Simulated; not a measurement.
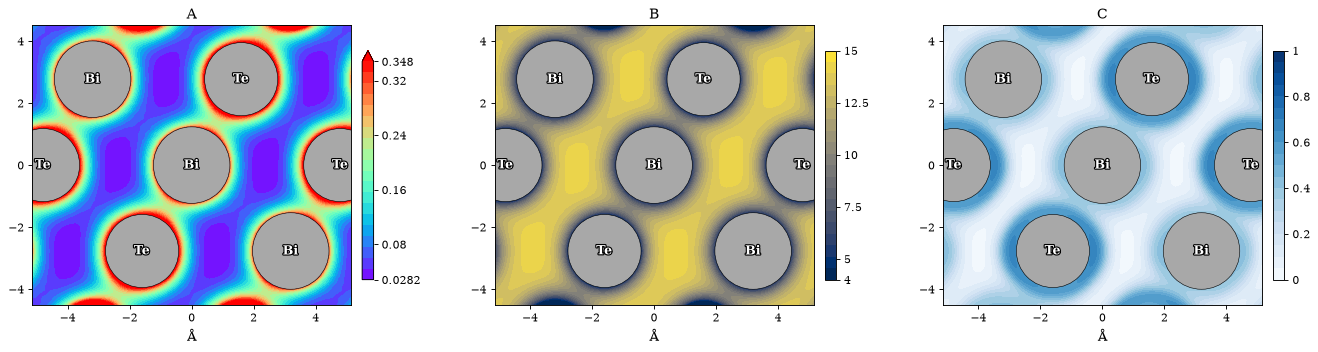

BiTe: 3 fields on the (110) plane of the conventional cell, with unlabelled colour scales. Grey discs cover the atomic cores.

Space group R-3m; a structure from a database of computed crystals, not necessarily the ambient phase; computed without spin polarisation.

The calculation used DFT PBEsol, scalar-relativistic, plane waves, PAW.

Match the panels to the quantities (electron localisation function, electrostatic potential energy of an electron and valence pseudo-density).

Answer. Panel A: valence pseudo-density. Panel B: electrostatic potential energy of an electron (low next to the atoms, rising into the space between them). Panel C: electron localisation function. From the grid: Bi–Te (3.20 Å): the density is about 0.22 e/Å³ at the midpoint; the ELF peaks at about 0.60 in the valence shell of Te, 1.2 Å from its nucleus, and drops to about 0.35 between the two atoms.

Timing: the PBEsol single point behind this (2 atoms in its input) took 20 s (wall time) on one thread of Arm Neoverse V1, with a peak memory of 0.46 GiB. The host was shared, so the time is rough. The program was a development build.
